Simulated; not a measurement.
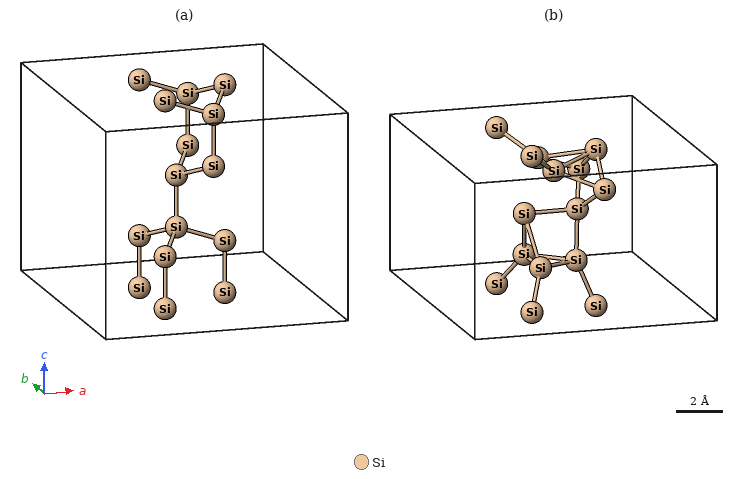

The structure of a wire of composition Si before (left) and after (right) a relaxation, at one scale.

A ball-and-stick model of the cell of the calculation, with the vacuum cut short, seen slightly off an axis.

Case: wire along [1 1 1], 12 atoms a period.

All numbers below come from DFT PBE, scalar-relativistic, plane waves, PAW.

Input
```yaml
crystal:
  lattice:
    - [12.3, 0.0, 0.0]
    - [0.0, 13.2, 0.0]
    - [0.0, 0.0, 9.4737579537]
  atoms:
    - { symbol: Si, position: [0.6361576929, 0.5, 0.25], spin: 0.3 }
    - { symbol: Si, position: [0.3638423071, 0.3534982769, 0.0], spin: 0.3 }
    - { symbol: Si, position: [0.5453858976, 0.6465017231, 0.6666666667], spin: 0.3 }
    - { symbol: Si, position: [0.4546141024, 0.5, 0.5833333333], spin: 0.3 }
    - { symbol: Si, position: [0.3638423071, 0.6465017231, 0.0], spin: 0.3 }
    - { symbol: Si, position: [0.5453858976, 0.3534982769, 0.6666666667], spin: 0.3 }
    - { symbol: Si, position: [0.3638423071, 0.3534982769, 0.25], spin: 0.3 }
    - { symbol: Si, position: [0.5453858976, 0.6465017231, 0.9166666667], spin: 0.3 }
    - { symbol: Si, position: [0.6361576929, 0.5, 0.0], spin: 0.3 }
    - { symbol: Si, position: [0.3638423071, 0.6465017231, 0.25], spin: 0.3 }
    - { symbol: Si, position: [0.5453858976, 0.3534982769, 0.9166666667], spin: 0.3 }
    - { symbol: Si, position: [0.4546141024, 0.5, 0.3333333333], spin: 0.3 }
basis:
  ecutwfc: 420
kpoints:
  mp_grid: { grid: [1, 1, 4] }
hamiltonian:
  xc: pbe
scf:
  occupations: { method: gaussian, width: 0.05 }
output:
  forces: true
  stress: true
  eigenvalues: true
  populations: true
  write_density: true
  write_potential: true
  elf: true
  volumetric_format: npy
magnetization:
  spin_polarized: true
relax:
  adjacent_minimum: "off"
  f_tol: 0.02
  max_steps: 45
  cell: { fix: [a, b, alpha, beta, gamma], stress_tol: 0.03 }
```

Launched with:
```bash
dft run input.yaml --threads 4 --pin off --max-ram 11264MiB --backend cpu --events-out ev --progress --plain --runs-dir out
```

Question: What changed between the two?

Answer: The relaxation stopped without meeting its thresholds, so the last structure isn't shown to be converged. The energy falls by 6.527 eV per cell of the calculation in 39 accepted moves (43 points after the start). The largest force component goes from 0.84 to 0.24 eV/Å. The line search rejected the trial steps at points 16, 29, 36, 37 of the run, counted from 0. Si12 moves most relative to the centre of the atoms: 1.77 Å. Along the periodic axis the drawn cell goes c 9.474 → 7.118 Å (−24.9 %). Some distances before and after: Si11–Si12 5.960 → 2.671 Å, Si4–Si9 4.535 → 2.780 Å, Si1–Si4 3.868 → 2.342 Å, Si3–Si9 3.868 → 2.361 Å. New near contacts form, among them: Si1–Si4 (3.87 → 2.34 Å). Near contacts open, among them: Si1–Si12 (2.37 → 3.33 Å). Among the angles between lasting bonds that change: Si3–Si8–Si9 109.5° → 55.5°, Si7–Si12–Si10 109.5° → 57.8°, Si5–Si10–Si12 109.5° → 148.3°. The program noted that the starting moments weren't kept.

Timing: a run of the PBE cell relaxation behind this (12 atoms in its input) lasted 6.8 min of wall time on 4 threads of Intel Xeon 6975P-C (Granite Rapids), with a peak memory of 1.9 GiB. The host was shared, so the time is rough. The program was a development build.
